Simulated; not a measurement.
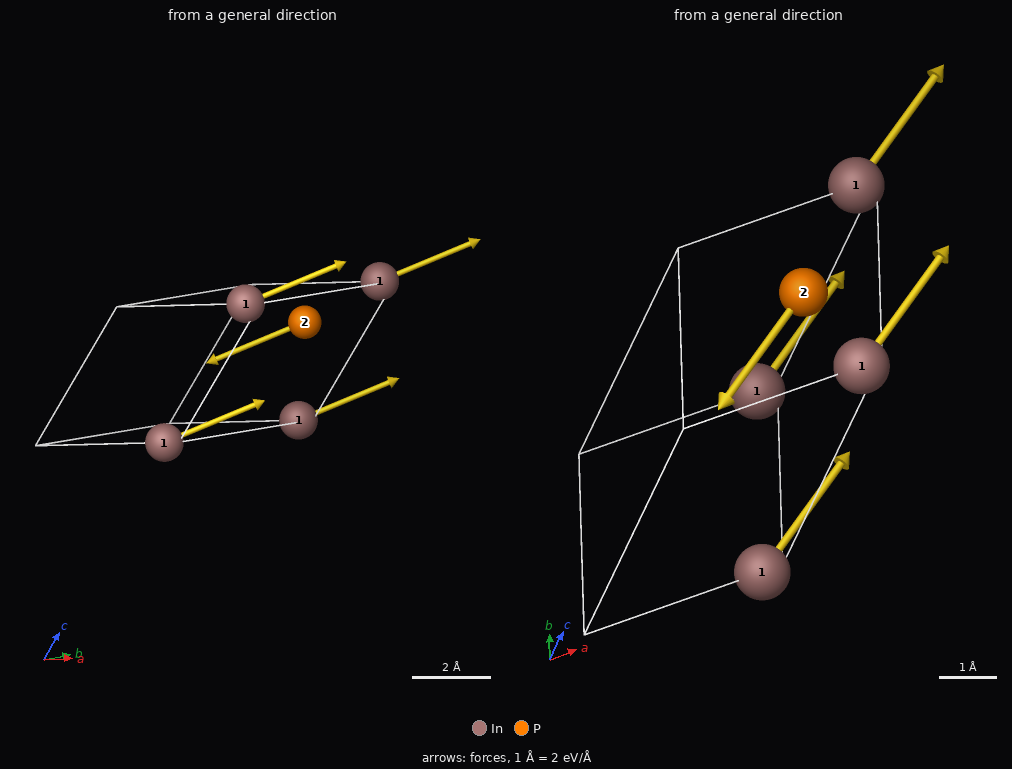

An orthographic spheres-only view of the structure, from two general directions. One simulation cell is framed, with atoms on its boundary repeated. The arrows are the computed forces on the atoms.

System: InP. Calculation details: DFT r2SCAN, scalar-relativistic, plane waves, PAW; 500 eV cutoff, 8×8×8 k-mesh, Gaussian smearing of 0.2 eV, no spin polarisation.

> Could this be the end point of a relaxation?

No. The atoms still feel forces of up to about 4.7 eV/Å, far above a usual threshold of 0.01 to 0.03 eV/Å.

> Identify the atom with the maximum force.

In1 and P2, about 4.7 eV/Å.

The cell started as a structure as deposited in the Crystallography Open Database. The cell was then strained or its atoms displaced on purpose. It was the input of a calculation with the program.

The r2SCAN single point behind this (2 atoms in its input) needed 7.5 s on one thread of AMD EPYC 9R45 (Zen 5), with a peak memory of 0.64 GiB. The host was shared, so the time is rough. The program was a development build.
